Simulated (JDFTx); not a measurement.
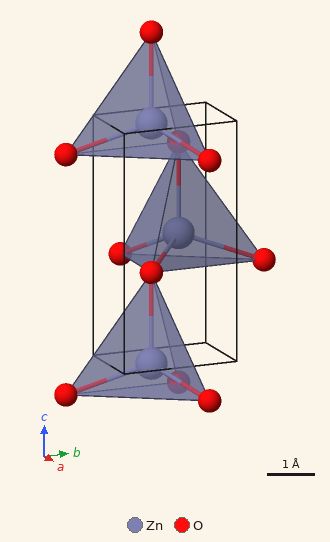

*The structure (polyhedral view of the cell of the calculation, seen slightly off an axis; polyhedra are completed across the faces of the cell). An atom can appear more than once, as a periodic image.*

**Single-point calculation of ZnO**

- system: ZnO (4 atoms in the cell)
- method: Kohn-Sham DFT of a periodic cell, PBEsol, PseudoDojo-SR-PBEsol-0.4.1-standard, no spin polarisation (JDFTx 1.7.0 (patched build))

The structure derives from an entry of the Crystallography Open Database.

## Log
```
*************** JDFTx 1.7.0 (patched build) ***************

Input parsed successfully to the following command list (including defaults):
[... the input with its defaults ...]

---------- Setting up symmetries ----------

Found 24 point-group symmetries of the bravais lattice
Found 12 space-group symmetries with basis
Applied RMS atom displacement 3.54511e-10 bohrs to make symmetries exact.

---------- Initializing the Grid ----------
R =
[       6.1403     -3.07015            0  ]
[            0      5.31766            0  ]
[            0            0      9.83736  ]
unit cell volume = 321.21
G =
[    1.02327   0.590785         -0  ]
[          0    1.18157          0  ]
[          0         -0   0.638706  ]
Minimum fftbox size, Smin = [  52  52  84  ]
Chosen fftbox size, S = [  54  54  84  ]

---------- Initializing tighter grid for wavefunction operations ----------
R =
[       6.1403     -3.07015            0  ]
[            0      5.31766            0  ]
[            0            0      9.83736  ]
unit cell volume = 321.21
G =
[    1.02327   0.590785         -0  ]
[          0    1.18157          0  ]
[          0         -0   0.638706  ]
Minimum fftbox size, Smin = [  36  36  60  ]
Chosen fftbox size, S = [  36  36  60  ]

---------- Exchange Correlation functional ----------
Initalized PBEsol GGA exchange.
Initalized PBEsol GGA correlation.

---------- Setting up pseudopotentials ----------
Width of ionic core gaussian charges (only for fluid interactions / plotting) set to 0

Reading pseudopotential file 'pseudo/Zn.upf':
  'Zn' pseudopotential, 'PBESOL' functional
  Generated using ONCVPSP code by D. R. Hamann
  20 valence electrons, 4 orbitals, 6 projectors, 1001 radial grid points, with lMax = 2
    3S    l: 0   occupation:  2.0   eigenvalue: -4.737836
    3P    l: 1   occupation:  6.0   eigenvalue: -3.059602
    3D    l: 2   occupation: 10.0   eigenvalue: -0.373698
    4S    l: 0   occupation:  2.0   eigenvalue: -0.220431
  Core radius for overlap checks: 1.79 bohrs.

Reading pseudopotential file 'pseudo/O.upf':
  'O' pseudopotential, 'PBESOL' functional
  Generated using ONCVPSP code by D. R. Hamann
  6 valence electrons, 2 orbitals, 5 projectors, 936 radial grid points, with lMax = 2
    2S    l: 0   occupation:  2.0   eigenvalue: -0.874950
    2P    l: 1   occupation:  4.0   eigenvalue: -0.329796
  Core radius for overlap checks: 1.39 bohrs.

Initialized 2 species with 4 total atoms.

Folded 1 k-points by 9x9x5 to 405 k-points.

---------- Setting up k-points, bands, fillings ----------
Adding inversion symmetry to k-mesh for non-inversion-symmetric unit cell.
Reduced to 36 k-points under symmetry.
Computing the number of bands and number of electrons
Calculating initial fillings.
nElectrons:  52.000000   nBands: 34   nStates: 36

----- Setting up reduced wavefunction bases (one per k-point) -----
average nbasis = 4176.131 , ideal nbasis = 4175.965

---------- Setting up ewald sum ----------
Optimum gaussian width for ewald sums = 2.168518 bohr.
Real space sum over 1089 unit cells with max indices [  5  5  4  ]
Reciprocal space sum over 2873 terms with max indices [  6  6  8  ]

---------- Allocating electronic variables ----------
Initializing wave functions:  linear combination of atomic orbitals
Note: number of bands (34) exceeds available atomic orbitals (28)
Zn pseudo-atom occupations:   s ( 2 2 )  p ( 6 )  d ( 10 )
O pseudo-atom occupations:   s ( 2 )  p ( 4 )
	FillingsUpdate:  mu: +0.597000284  nElectrons: 52.000000
LCAOMinimize: Iter:   0  F: -444.5490564894767545  |grad|_K:  5.408e-03  alpha:  1.000e+00
	FillingsUpdate:  mu: +0.426988798  nElectrons: 52.000000
LCAOMinimize: Iter:   1  F: -444.8185653362684207  |grad|_K:  9.459e-04  alpha:  3.416e-01  linmin: -4.110e-01  cgtest:  8.875e-01
LCAOMinimize: Encountered beta<0, resetting CG.
[... 7 lines of inner loops ...]
LCAOMinimize: Iter:   5  F: -444.8257032031057747  |grad|_K:  6.128e-08  alpha:  9.023e-01  linmin:  3.259e-03  cgtest: -1.039e-02
	FillingsUpdate:  mu: +0.398030551  nElectrons: 52.000000
LCAOMinimize: Iter:   6  F: -444.8257032031755784  |grad|_K:  1.284e-08  alpha:  8.985e-01  linmin:  8.384e-02  cgtest: -3.236e-01
LCAOMinimize: Converged (|Delta F|<1.000000e-06 for 2 iters).

-------- Electronic minimization -----------
Will mix electronic density at each iteration.
	FillingsUpdate:  mu: +0.398030551  nElectrons: 52.000000
	FillingsUpdate:  mu: +0.385688073  nElectrons: 52.000000
SCF: Cycle:  0   F: -444.939117779017465   dF: -1.134e-01   |Residual|: 2.459e-01   |deigs|: 7.304e-02
	FillingsUpdate:  mu: +0.359290949  nElectrons: 52.000000
SCF: Cycle:  1   F: -444.994857439693305   dF: -5.574e-02   |Residual|: 5.123e-02   |deigs|: 2.235e-02
	FillingsUpdate:  mu: +0.364100034  nElectrons: 52.000000
SCF: Cycle:  2   F: -444.997593369951176   dF: -2.736e-03   |Residual|: 1.924e-02   |deigs|: 4.626e-03
	FillingsUpdate:  mu: +0.365579405  nElectrons: 52.000000
SCF: Cycle:  3   F: -444.997603218352538   dF: -9.848e-06   |Residual|: 5.375e-03   |deigs|: 1.122e-03
	FillingsUpdate:  mu: +0.365551029  nElectrons: 52.000000
SCF: Cycle:  4   F: -444.997621800420347   dF: -1.858e-05   |Residual|: 1.819e-03   |deigs|: 1.245e-03
	FillingsUpdate:  mu: +0.365805728  nElectrons: 52.000000
SCF: Cycle:  5   F: -444.997624826898573   dF: -3.026e-06   |Residual|: 7.675e-04   |deigs|: 1.763e-04
	FillingsUpdate:  mu: +0.365887642  nElectrons: 52.000000
SCF: Cycle:  6   F: -444.997625057743505   dF: -2.308e-07   |Residual|: 3.898e-04   |deigs|: 1.409e-04
	FillingsUpdate:  mu: +0.365902297  nElectrons: 52.000000
SCF: Cycle:  7   F: -444.997625180804619   dF: -1.231e-07   |Residual|: 1.042e-04   |deigs|: 7.602e-05
	FillingsUpdate:  mu: +0.365901968  nElectrons: 52.000000
SCF: Cycle:  8   F: -444.997625196062643   dF: -1.526e-08   |Residual|: 2.082e-05   |deigs|: 1.173e-05
	FillingsUpdate:  mu: +0.365899247  nElectrons: 52.000000
SCF: Cycle:  9   F: -444.997625198421417   dF: -2.359e-09   |Residual|: 2.402e-05   |deigs|: 6.096e-06
	FillingsUpdate:  mu: +0.365898101  nElectrons: 52.000000
SCF: Cycle: 10   F: -444.997625199349898   dF: -9.285e-10   |Residual|: 4.404e-06   |deigs|: 9.390e-06
	FillingsUpdate:  mu: +0.365898547  nElectrons: 52.000000
SCF: Cycle: 11   F: -444.997625199528500   dF: -1.786e-10   |Residual|: 2.222e-06   |deigs|: 4.363e-06
SCF: Converged (|Delta E|<1.000000e-09 for 2 iters).

Setting wave functions to eigenvectors of Hamiltonian
Converging empty states (this may take a while): |deigs|: 2.501e-05

# Stress tensor in Cartesian coordinates [Eh/a0^3]:
[  8.52777e-05            0            0  ]
[            0  8.52777e-05            0  ]
[            0            0  3.04598e-05  ]

# Ionic positions in lattice coordinates:
ion Zn   0.666666666666667   0.333333333333333   0.000000000000000 1
ion Zn   0.333333333333333   0.666666666666667   0.500000000000000 1
ion O   0.333333333333333   0.666666666666667   0.879010000000000 1
ion O   0.666666666666667   0.333333333333333   0.379010000000000 1

# Forces in Cartesian coordinates:
force Zn  -0.000000000000000   0.000000000000000  -0.001195393792571 1
force Zn   0.000000000000000   0.000000000000000  -0.001195393792571 1
force O   0.000000000000000  -0.000000000000000   0.001197898907894 1
force O  -0.000000000000000   0.000000000000000   0.001197898907894 1

# Energy components:
   Eewald =     -253.7130673563347614
       EH =      162.8766033117904044
     Eloc =     -412.9477704153893001
      Enl =     -101.5045155798203922
      Exc =      -52.8181506346749003
 Exc_core =        5.8595393452526645
       KE =      207.2497363136857018
-------------------------------------
     Etot =     -444.9976250154905983
       TS =        0.0000001840379014
-------------------------------------
        F =     -444.9976251995284997

IonicMinimize: Iter:   0  F: -444.997625199528500  |grad|_K:  6.909e-04
IonicMinimize: None of the convergence criteria satisfied after 0 iterations.

#--- Lowdin population analysis ---
# oxidation-state Zn +1.407 +1.407
# oxidation-state O -1.214 -1.214

Dumping 'run.eigStats' ...
	eMin: -4.173949 at state 0 ( [ +0.000000 +0.000000 +0.000000 ] spin 0 )
	HOMO: +0.350403 at state 0 ( [ +0.000000 +0.000000 +0.000000 ] spin 0 )
	mu  : +0.365898
	LUMO: +0.378426 at state 0 ( [ +0.000000 +0.000000 +0.000000 ] spin 0 )
	eMax: +0.928599 at state 35 ( [ +0.333333 +0.333333 +0.400000 ] spin 0 )
	HOMO-LUMO gap: +0.028023
	Optical gap  : +0.028023 at state 0 ( [ +0.000000 +0.000000 +0.000000 ] spin 0 )
Done!
```

The run was set up as follows.

## Input
```
lattice \
    6.1403022146    -3.0701511073     0.0000000000 \
    0.0000000000     5.3176577047     0.0000000000 \
    0.0000000000     0.0000000000     9.8373642945
coords-type Lattice
ion Zn     0.6666666667     0.3333333333     0.0000000000 1
ion Zn     0.3333333333     0.6666666667     0.5000000000 1
ion O      0.3333333333     0.6666666667     0.8790100000 1
ion O      0.6666666667     0.3333333333     0.3790100000 1

ion-species pseudo/Zn.upf
ion-species pseudo/O.upf
elec-cutoff 42 336
elec-ex-corr gga-PBEsol
kpoint-folding 9 9 5
elec-smearing Fermi 0.0018374661
elec-n-bands 34
electronic-SCF nIterations 100 energyDiffThreshold 1e-09
electronic-minimize nIterations 30 energyDiffThreshold 1e-7
converge-empty-states yes
forces-output-coords Cartesian

dump-name run.$VAR
dump End Ecomponents EigStats BandEigs Kpoints Forces Stress ElecDensity Dtot KEdensity
```

Launched with:
```bash
jdftx -c 1 -i ZnO.in -o ZnO.out
```

## Key numbers

```json
{"quantity": "outcome", "value": "converged"}
{"quantity": "space group (tolerance 0.01 Å)", "value": "P6₃mc (186)"}
{"quantity": "electrons treated", "value": "52"}
{"quantity": "free energy", "value": "−12109.0023 eV"}
{"quantity": "gap on the k-point mesh", "value": "0.76 eV"}
{"quantity": "pressure", "value": "−1.97 GPa"}
{"quantity": "largest force (length of the vector)", "value": "0.062 eV/Å"}
{"quantity": "hardware", "value": "1 thread of Arm Neoverse V1, 24 GiB of memory available, shared host"}
{"quantity": "wall time", "value": "3.3 min"}
{"quantity": "peak memory", "value": "0.28 GiB"}
```
